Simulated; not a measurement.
Here is a crystal structure:

```xyz
6
Lattice="3.6669 0.0000 0.0000 -1.8334 3.1756 0.0000 0.0000 0.0000 4.5865" Properties=species:S:1:pos:R:3 pbc="T T T"
Si    0.0000    2.1171    3.4399
Si    1.8334    1.0585    1.1466
Ni    0.0000    0.0000    0.0000
Ni    0.0000    0.0000    2.2933
Ni    0.0000    2.1171    1.1466
Ni    1.8334    1.0585    3.4399
```

Question: Before looking at a picture, describe the arrangement of atoms.

Answer: Formula: SiNi2. Space group: P6_3/mmc (No. 194). Lattice: primitive hexagonal. In terms of structure types, this is Ni₂In type. Atoms per cell: 6 (2 Si, 4 Ni). Si bonds to eleven Ni at 2.12 to 2.41 Å. Ni takes two kinds of site: 2a with eight Ni and six Si (2.29 to 2.41 Å to Ni, 2.41 Å to Si); 2c with six Ni and five Si (2.41 Å to Ni, 2.12 to 2.29 Å to Si). The bonds build a three-dimensional framework.

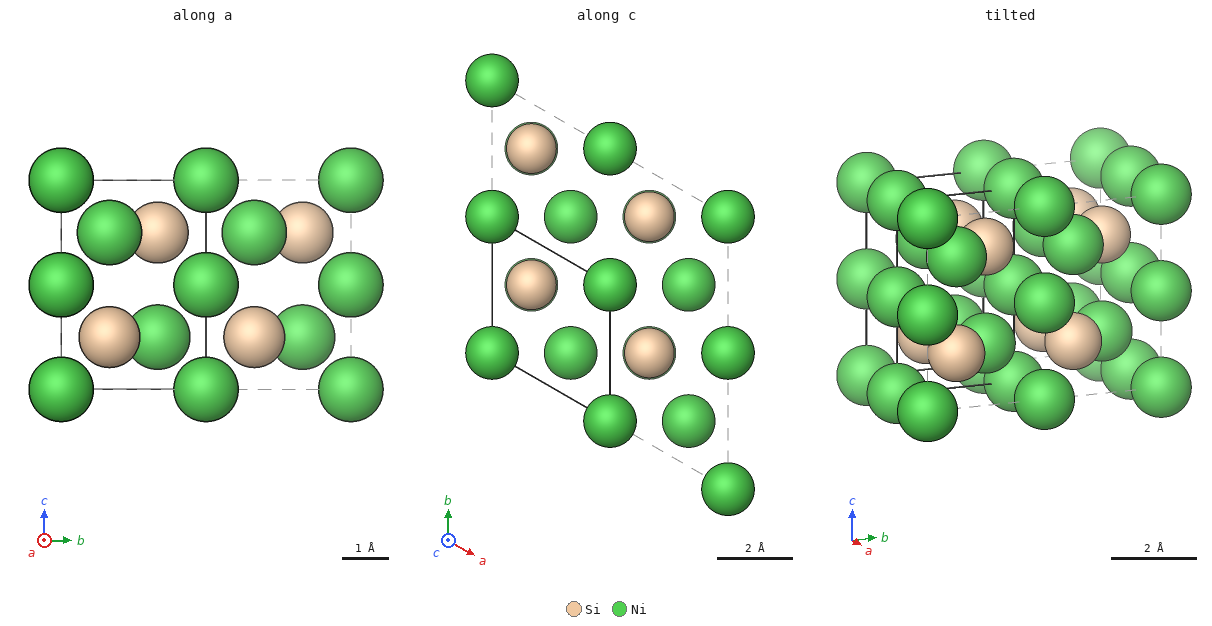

A spheres-only rendering, viewed along the a axis, along the c axis and slightly off an axis. The drawing covers 2×2×1 cells, and the solid lines enclose one conventional unit cell.

The structure was taken from a structure as deposited in the Crystallography Open Database. It was relaxed with DFT PBEsol, scalar-relativistic, plane waves, PAW under a constraint or pressure on the cell, so some stress remains.

At this level of theory the cell isn't at rest (compressed, at 60 GPa), so its distances can differ from those at equilibrium, the more so the softer the solid.

Run time: the run behind this (6 atoms in its input) needed 60 s of wall time on one thread of Arm Neoverse V2, with a peak memory of 0.46 GiB. Launch command: `dft run input.yaml --threads 1 --pin off --max-ram 2560MiB --backend cpu --events-out ev --progress --plain --runs-dir out`. The host was shared, so the time is rough. The program was a development build.
